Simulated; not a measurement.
# Calculations on BeTe and related structures

## 1. Relaxation

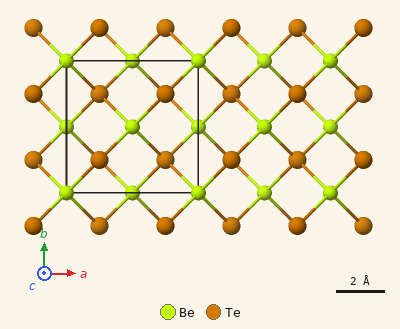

This is the input geometry for a relaxation of solid BeTe (set up in F-43m). A ball-and-stick model of the conventional cell (4 times the calculation's cell), repeated 2 × 1 × 1 with one cell outlined, seen along the c axis. Lengths and directions refer to the drawn axes.

Method: DFT PBEsol, scalar-relativistic, plane waves, PAW.

The input:
```yaml
crystal:
  lattice:
    - [0.0, 2.77, 2.77]
    - [2.77, 0.0, 2.77]
    - [2.77, 2.77, 0.0]
  atoms:
    - { symbol: Be, position: [0.0, 0.0, 0.0] }
    - { symbol: Te, position: [0.75, 0.75, 0.75] }
basis:
  ecutwfc: 420
kpoints:
  mp_grid: { grid: [8, 8, 8] }
hamiltonian:
  xc: pbesol
scf:
  occupations: { method: gaussian, width: 0.02 }
output:
  forces: true
  stress: true
  eigenvalues: true
  write_density: true
  write_potential: true
  elf: true
  volumetric_format: npy
relax:
  adjacent_minimum: "off"
  f_tol: 0.005
  max_steps: 80
  cell: { stress_tol: 0.05 }
```

Command:
```bash
dft run input.yaml --threads 4 --pin off --max-ram 9216MiB --backend cpu --events-out ev --progress --plain --runs-dir out
```

What does the optimiser find from here?

No atom moves by more than 0.005 Å relative to the cell. The volume changes by +3.6 %, with a = b = c 5.540 → 5.606 Å (+1.2 %). Near-neighbour distances that change, for instance: Be1–Te2 2.399 → 2.427 Å. The space group stays F-43m (No. 216). Over 2 accepted moves (3 points after the start) the energy falls by 5.1 meV per atom. All forces vanish by symmetry, so only the cell relaxes. The pressure goes from 2.25 to −0.03 GPa. At 1 point the geometry stayed and the basis and grid were re-selected for the new cell (energy shift of 0.1 meV per atom at most each time).

Step by step:

| step | E − E(0), meV/atom | pressure, GPa | volume, Å³/atom | note |
| --- | --- | --- | --- | --- |
| 0 | 0.00 | 2.25 | 21.254 |  |
| 1 | -4.54 | -0.63 | 22.242 |  |
| 2 | -5.03 | -0.03 | 22.019 |  |
| 3 | -5.15 | -0.03 | 22.019 | same geometry, new basis |

After the run, drawn alike:

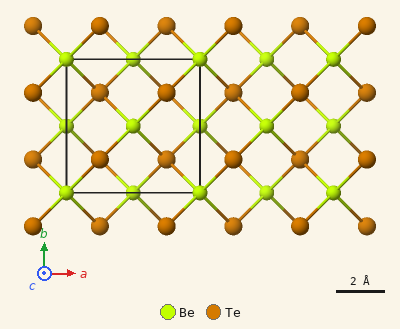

## 2. Relaxation

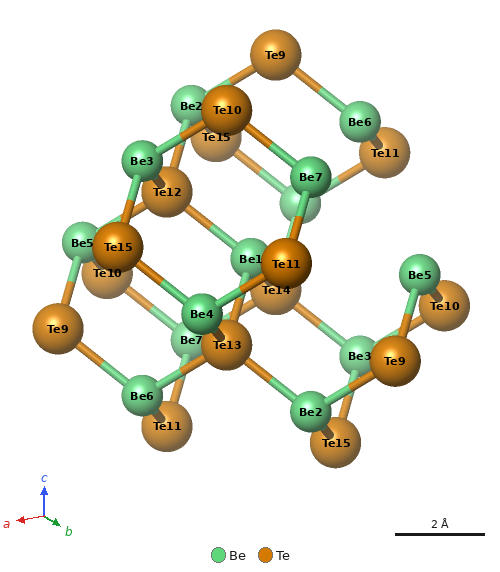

A defect cell of composition Be₈Te₇ (cell charge +2), before the relaxation. The picture is a ball-and-stick view of the atoms within 5.0 Å of the atom that moves most (axes of the conventional cell (4 times the calculation's cell) (origin shifted)), seen from a free direction. Lengths and directions refer to the drawn axes.

Case: Te vacancy, atoms relaxed.

The calculation used DFT PBEsol, scalar-relativistic, plane waves, PAW.

Input file:
```yaml
crystal:
  lattice:
    - [5.6057266001, -5.6057266001, 0.0]
    - [5.6057266001, 0.0, 5.6057266001]
    - [0.0, -5.6057266001, 5.6057266001]
  atoms:
    - { symbol: Be, position: [0.5, 0.0, 0.5] }
    - { symbol: Be, position: [0.5, 0.0, 0.0] }
    - { symbol: Be, position: [0.5, 0.5, 0.5] }
    - { symbol: Be, position: [0.5, 0.5, 0.0] }
    - { symbol: Be, position: [1.0, 0.0, 0.5] }
    - { symbol: Be, position: [1.0, 0.0, 0.0] }
    - { symbol: Be, position: [1.0, 0.5, 0.5] }
    - { symbol: Be, position: [1.0, 0.5, 0.0] }
    - { symbol: Te, position: [0.125, 0.125, 0.125] }
    - { symbol: Te, position: [0.125, 0.625, 0.625] }
    - { symbol: Te, position: [0.125, 0.625, 0.125] }
    - { symbol: Te, position: [0.625, 0.125, 0.625] }
    - { symbol: Te, position: [0.625, 0.125, 0.125] }
    - { symbol: Te, position: [0.625, 0.625, 0.625] }
    - { symbol: Te, position: [0.625, 0.625, 0.125] }
total_charge: 2
basis:
  ecutwfc: 420
kpoints:
  mp_grid: { grid: [4, 4, 4] }
hamiltonian:
  xc: pbesol
scf:
  occupations: { method: gaussian, width: 0.05 }
output:
  forces: true
  stress: true
  eigenvalues: true
  write_density: true
  write_potential: true
  elf: true
  volumetric_format: npy
relax:
  adjacent_minimum: "off"
  f_tol: 0.02
  max_steps: 50
```

Run as
```bash
dft run input.yaml --threads 4 --pin off --max-ram 9216MiB --backend cpu --events-out ev --progress --plain --runs-dir out
```

> Predict the outcome.

The energy falls by 1.417 eV per cell of the calculation in 4 geometry steps. Largest force component: 0.7 eV/Å at the start, 0.0043 eV/Å at the end. The largest moves, 0.45 Å, are those of Be1, Be5, Be6 and Be7. Be1 goes along [1 −1 −1]. By element the largest moves are Be 0.45 Å, Te 0.06 Å. The cell stays as it was. Among the contacts that change: Be1–Te12 2.427 → 2.362 Å, Be2–Te12 2.427 → 2.417 Å. Among the angles between lasting bonds that change: Be1–Te13–Be6 109.5° → 86.4°, Te12–Be1–Te13 109.5° → 118.1°, Be2–Te13–Be4 109.5° → 114.9°. The run took 20 s on 4 threads of Intel(R) Xeon(R) 6975P-C (Granite Rapids), with other jobs on the host, peak memory 0.99 GiB.

After the run, drawn alike:

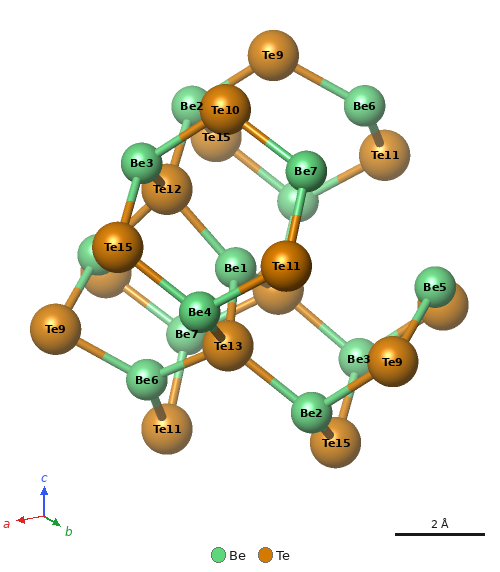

Limits of the set-up: the periodic images lie only 7.9 Å apart, so the values are limited by the cell's size; the cell is charged, on a uniform background, and energies carry no finite-size correction.

## 3. Path

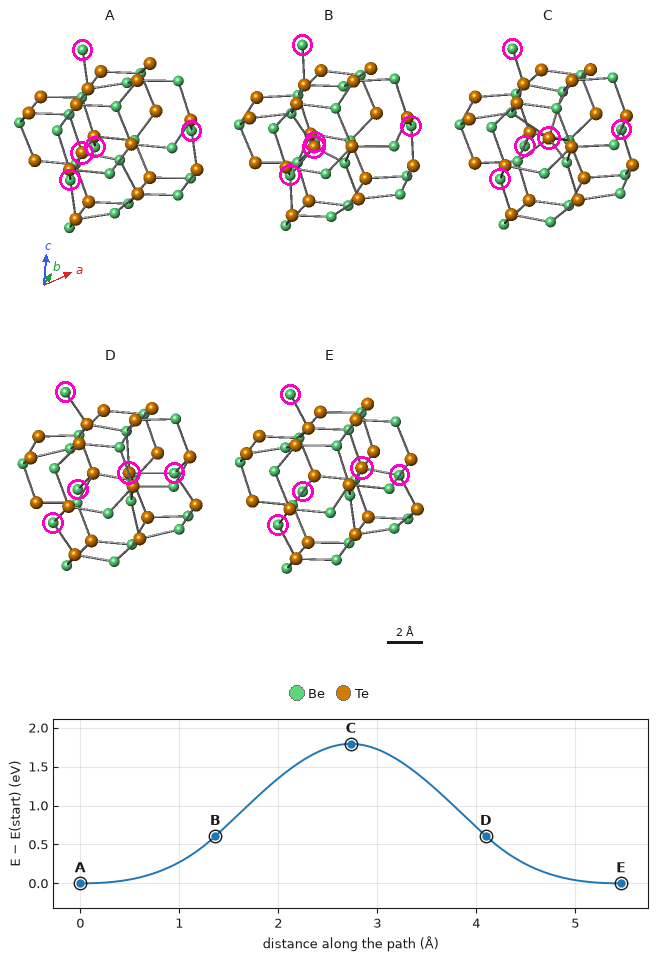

A search for the minimum-energy path of a defect cell of composition Be$_{8}$Te$_{7}$ (cell charge +2) with a Te vacancy (15 atoms in the cell) by the nudged elastic band. Images are numbered from 0 (start) to 4 (end). Frames A to E are images 0, 1, 2, 3, 4. The picture is a ball-and-stick view of the atoms within 6.2 Å of the middle of the path, seen slightly off an axis. The atoms that move most are ringed. Bonds to atoms that aren't drawn are left out.

The calculation used an electronic-structure code, DFT PBEsol, scalar-relativistic, plane waves, PAW. Run with plane-wave cutoff 420 eV; k-point mesh 4 × 4 × 4; Gaussian smearing 0.05 eV; 3 movable images; no climbing image; force threshold 0.05 eV/Å; iteration limit 60.

Describe the mechanism and the energy profile.

A Te atom travels furthest, 3.96 Å from end to end, along +a, on a path that bends up to 0.21 Å away from the straight line. At the highest image its nearest neighbour (Be) is 2.39 Å away, against 2.36 Å at the start, and the surrounding atoms stand up to 0.46 Å off the mean of their end positions. The two ends have the same energy, and the highest point, image 2, lies 1.79 eV above the start. The band converged in 9 iterations. The largest component of the band force went from 15 to 0.024 eV/Å. No image climbed, so the highest image needn't lie on the saddle point, and the true maximum along this path can be higher.

Limits of the set-up: the periodic images lie only 7.9 Å apart, so the values are limited by the cell's size; the cell is charged, on a uniform background, and energies carry no finite-size correction.

Cost: 7.8 min on 4 threads of Intel(R) Xeon(R) 6975P-C (Granite Rapids) (shared host), peak memory 3.1 GiB.
